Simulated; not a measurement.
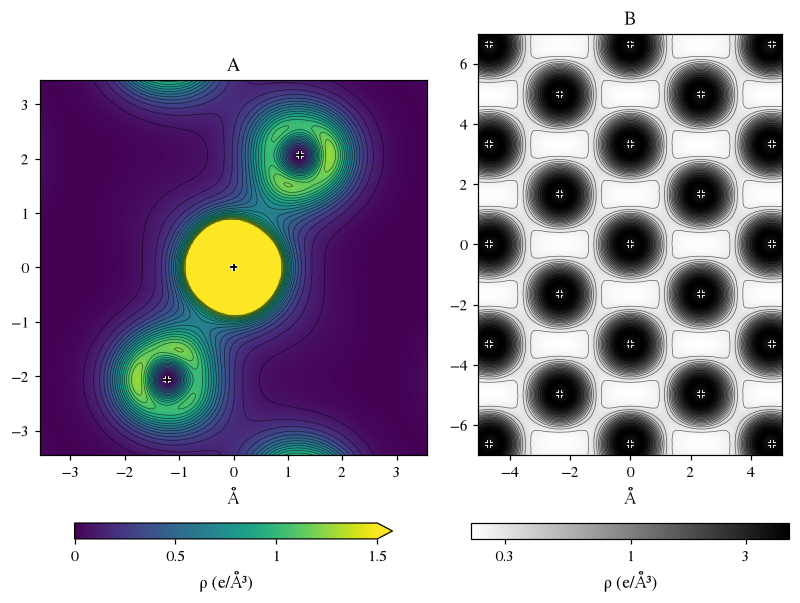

The valence electron density of 2 systems, each on a plane through atoms (crosses mark nuclei in the plane).

Theory: DFT PBE, scalar-relativistic, plane waves, PAW.

System 1: Ta, the (101̄) plane of the calculation cell. Space group Im-3m; a cell that goes back to a database of computed crystals (as listed there, or changed since), not necessarily the ambient phase.

System 2: PtS2, the (110) plane of the conventional cell. Space group P-3m1.

```cif
data_structure
_symmetry_space_group_name_H-M 'P 1'
_symmetry_Int_Tables_number 1
_cell_length_a 3.5754
_cell_length_b 3.5754
_cell_length_c 6.4287
_cell_angle_alpha 90.000
_cell_angle_beta 90.000
_cell_angle_gamma 120.000
_cell_volume 71.17
loop_
_atom_site_label
_atom_site_type_symbol
_atom_site_fract_x
_atom_site_fract_y
_atom_site_fract_z
_atom_site_occupancy
Pt1 Pt 0.00000 0.00000 0.00000 1
S1 S 0.66667 0.33333 0.80901 1
S2 S 0.33333 0.66667 0.19099 1
```

**Which map belongs to which system?**

Panel A is system 2, PtS2: the plane holds Pt and S. Pt–S (2.40 Å): the density is about 0.66 e/Å³ at the midpoint. Panel B is system 1, Ta: the plane holds Ta. Ta–Ta (2.87 Å): the density is about 0.3 e/Å³ at the midpoint.

Wall-clock times: PBE single point (32 atoms), 23 s on 4 threads of AMD EPYC 7B13 (Zen 3); PBE cell relaxation (3 atoms), 50 s on one thread of Intel Xeon Platinum 8259CL (Skylake/Cascade Lake). Each time covers all that its run computed. The hosts were shared, and the program was a development build.
